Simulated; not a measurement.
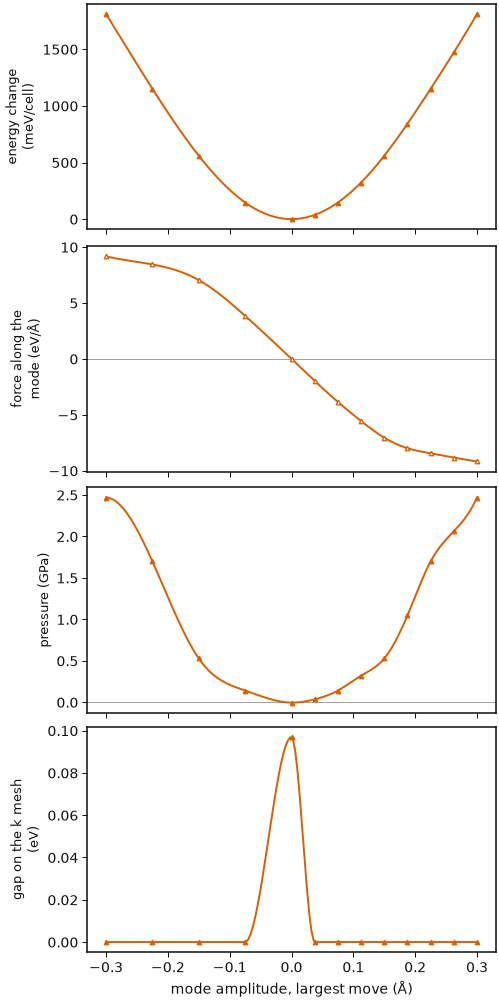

Plotted: energy change, force along the mode, pressure and gap on the k mesh against mode amplitude for Ge, space group P6_3/mmc (No. 194).

The given structure:
```yaml
crystal:
  lattice:
    - [3.99565, 0.00000, 0.00000]
    - [-1.99782, 3.46033, 0.00000]
    - [0.00000, 0.00000, 6.60271]
  atoms:
    - { symbol: Ge, position: [0.66667, 0.33333, 0.06298] }
    - { symbol: Ge, position: [0.33333, 0.66667, 0.56298] }
    - { symbol: Ge, position: [0.66667, 0.33333, 0.43702] }
    - { symbol: Ge, position: [0.33333, 0.66667, 0.93702] }
```

Displacement pattern for amplitude 1 (x, y, z for each atom, in the order of the cell):
| atom | x | y | z |
| --- | --- | --- | --- |
| Ge1 | 0.00 | 0.00 | −1.00 |
| Ge2 | 0.00 | 0.00 | 1.00 |
| Ge3 | 0.00 | 0.00 | −1.00 |
| Ge4 | 0.00 | 0.00 | 1.00 |

How it was computed, with an electronic-structure code: a normal mode of the cell frozen into a crystal at growing amplitude, by plane-wave density functional theory with PAW datasets, free energies less that of the undisturbed cell, pressure positive in compression; scalar-relativistic. Level: r2SCAN, no spin polarisation.

wave cutoff 500 eV; k mesh 12×12×6; occupations Gaussian; smearing width 0.03 eV; k shift (0, 0, 0) (mesh steps); start relaxed.

The points at mode amplitude −0.225, −0.075, 0.15 and 0.3 follow from computed ones by symmetry.

Is the given structure stable along this path?

Answer. Yes: the energy rises on both sides of the starting structure, which is therefore a minimum along this path.

Read off the course of the force along the mode.

Answer. It falls from 9.2 eV/Å at mode amplitude −0.3000 Å to −9.2 eV/Å at 0.3000 Å, and changes sign near 0.000 Å.

Note: narrow smearing for a metal.

The computed values:

| mode amplitude, largest move (Å) | energy change (meV/cell) | force along the mode (eV/Å) | pressure (GPa) | gap on the k mesh (eV) |
| --- | --- | --- | --- | --- |
| −0.3000 | 1810.9 | 9.2 | 2.469 | 0.000 |
| −0.2250 | 1151.0 | 8.4 | 1.699 | 0.000 |
| −0.1500 | 559.9 | 7.0 | 0.528 | 0.000 |
| −0.0750 | 146.7 | 3.8 | 0.141 | 0.000 |
| 0.0000 | 0.0 | 0.0 | −0.005 | 0.097 |
| 0.0375 | 37.2 | −2.0 | 0.035 | 0.000 |
| 0.0750 | 146.7 | −3.8 | 0.141 | 0.000 |
| 0.1125 | 323.2 | −5.6 | 0.321 | 0.000 |
| 0.1500 | 559.9 | −7.0 | 0.528 | 0.000 |
| 0.1875 | 842.3 | −8.0 | 1.047 | 0.000 |
| 0.2250 | 1151.0 | −8.4 | 1.699 | 0.000 |
| 0.2625 | 1472.1 | −8.8 | 2.062 | 0.000 |
| 0.3000 | 1810.9 | −9.2 | 2.469 | 0.000 |

Timing: 9 of the runs behind this (r2SCAN single point; inputs of 4 atoms) took 9.1 to 38 s of wall time each (median 10 s), on 1 to 2 threads of Arm Neoverse V1 or Intel Xeon 6975P-C (Granite Rapids). Launch command of the longest: `dft run input.yaml --threads 1 --pin off --max-ram 2560MiB --backend cpu --events-out ev --progress --plain --runs-dir out`. The hosts were shared with other jobs. The program was a development build.
